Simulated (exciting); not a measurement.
**A series of single points on CdTe**

System: CdTe (F-43m, 2 atoms in the cell).
Method: Kohn-Sham DFT of a periodic cell, PBE, all-electron LAPW+lo, shipped species files, no spin polarisation (exciting sodium).

The 7 runs differ only in the geometry, by an even scaling of the cell at fixed fractional positions. The structure derives from an entry of the Crystallography Open Database.

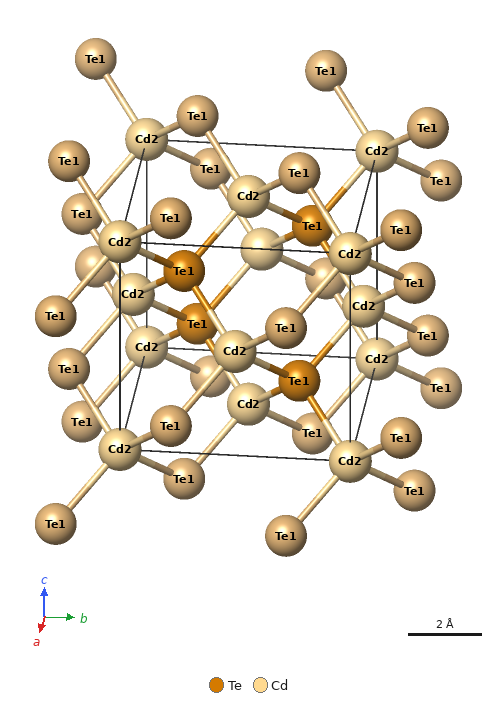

Figure 1. The structure of run 4 (ball-and-stick view of the cell 4 times as large as that of the calculation, set on its symmetry axes, seen at an oblique angle; neighbours outside the cell are drawn fainter; atoms are numbered from 1 in the order of the input).

**Input of run 4**
```
<input>
  <title>CdTe</title>
  <structure speciespath="./" tshift="false">
    <crystal scale="1">
      <basevect>0.000000000000 6.056572229426 6.056572229426</basevect>
      <basevect>6.056572229426 0.000000000000 6.056572229426</basevect>
      <basevect>6.056572229426 6.056572229426 0.000000000000</basevect>
    </crystal>
    <species speciesfile="Te.xml" rmt="2.29">
      <atom coord="0.750000000000 0.750000000000 0.750000000000"/>
    </species>
    <species speciesfile="Cd.xml" rmt="2.29">
      <atom coord="0.000000000000 0.000000000000 0.000000000000"/>
    </species>
  </structure>
  <groundstate do="fromscratch" ngridk="7 7 7" rgkmax="8" gmaxvr="14" lmaxapw="10" lmaxmat="10" lmaxvr="8" xctype="GGA_PBE" stype="Fermi Dirac" swidth="0.00183747" nempty="10" ValenceRelativity="iora*" epsengy="1e-06" epspot="1e-06" maxscl="80" tforce="true" outputlevel="normal"/>
</input>
```

Command:
```bash
OMP_NUM_THREADS=1 exciting_smp
```

Lattice vectors (Å) and fractional positions of run 4:
```
   0.000000    3.205000    3.205000
   3.205000    0.000000    3.205000
   3.205000    3.205000    0.000000
Te  0.750000  0.750000  0.750000
Cd  0.000000  0.000000  0.000000
```

Run 5 has the same physical settings and fractional positions; its lattice vectors (Å) are:
```
   0.000000    3.226226    3.226226
   3.226226    0.000000    3.226226
   3.226226    3.226226    0.000000
```

**Results, with one run withheld**

```csv
run,volume per atom (Å³),"free energy per atom, from the lowest run given (meV)",gap on the mesh (eV)
1,30.947,104.79,1.05
2,31.605,77.08,0.99
3,32.263,52.28,0.92
4,32.922,31.22,0.86
5,33.580,?,?
6,34.239,5.06,0.74
7,34.897,0.00,0.68
```

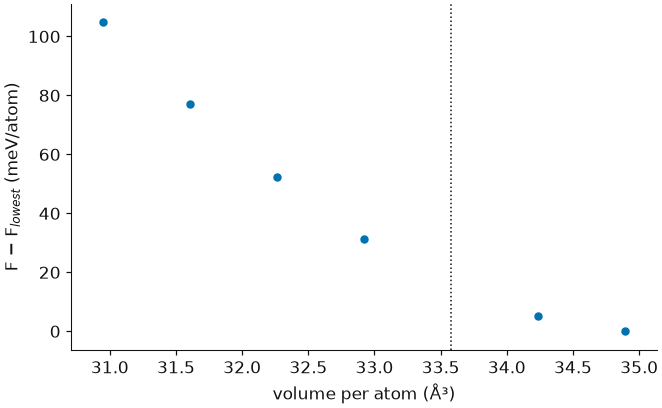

Figure 2. Free energy per atom of the runs given; the dotted line marks run 5.

What should run 5 give?

A cubic polynomial in V^(−2/3) (the Birch–Murnaghan form), fitted to the 6 runs given, misses them by at most 0.22 meV per atom. With x = V^(−2/3) − 0.09767 Å⁻², it reads F = 36.091 + 14993 x + 1.1631e+06 x² − 8.4345e+07 x³ (meV per atom). At run 5 it gives 15.48 meV per atom, and the run itself gives 16.61. The fit has no minimum inside this range. The gap on the mesh goes, without turning, from 1.05 eV in run 1 to 0.68 eV in run 7; run 5 has 0.80 eV. These are gaps of this functional on this mesh, which can miss the band edges; they aren't the measured gap.

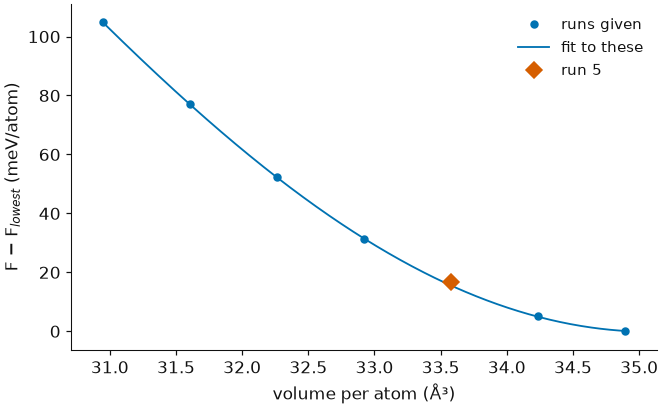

Figure 3. The fit and the withheld run.

**Some lines of the output (run 5)**
```
[...]
 Fermi energy                               :         0.14607426
 DOS at Fermi energy (states/Ha/cell)       :         0.00403169
 Absolute change in total energy   (target) :  0.246679E-03  ( 0.100000E-05)
 Total energy                               :    -12392.95512723
 DOS at Fermi energy (states/Ha/cell)       :         0.00403170
 Absolute change in total energy   (target) :  0.112452E-04  ( 0.100000E-05)
 Total energy                               :    -12392.95512672
 Absolute change in total energy   (target) :  0.511911E-06  ( 0.100000E-05)
 Total energy                               :    -12392.95512503
 Absolute change in total energy   (target) :  0.169695E-05  ( 0.100000E-05)
 Total energy                               :    -12392.95512517
 Absolute change in total energy   (target) :  0.144579E-06  ( 0.100000E-05)
 Total energy                               :    -12392.95512516
 Absolute change in total energy   (target) :  0.835462E-08  ( 0.100000E-05)
```

Wall times with 2 atoms in the input: PBE equation of state (6 runs), 62 to 90 s each; PBE single point, 82 s. They ran on one thread of Intel Xeon Platinum 8488C (Sapphire Rapids). Each time covers all that its run computed. The hosts were shared with other jobs, which can slow a run.
